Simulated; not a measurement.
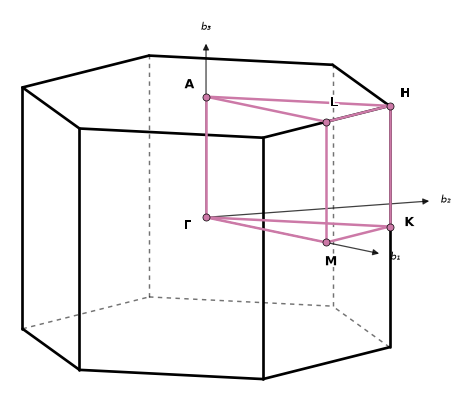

For Se, a calculation's input that goes back to an entry of the Crystallography Open Database (an earlier step may have relaxed or displaced it): the figure shows the first Brillouin zone with its special points and a band path. Geometry calculated from the standardised cell; symmetry tolerance 0.002 Å.

Labels and path follow the convention of Hinuma et al. (2017), as computed by seekpath; the arrows show the directions of the reciprocal primitive vectors b₁, b₂, b₃.

Question: Which Bravais lattice has this zone?

Answer: A primitive hexagonal lattice (hP; extended symbol hP2). The zone is a hexagonal prism in its combinatorial type: 8 faces (6 with 4 edges, 2 with 6 edges), 18 edges, 12 vertices.

Question: Write the standard path through the labelled points.

Answer: Γ–M–K–Γ–A–L–H–A | L–M | H–K

The calculation behind this (3 atoms in its input) took 2.3 min of wall time on one thread (processor not recorded). The program was a development build.
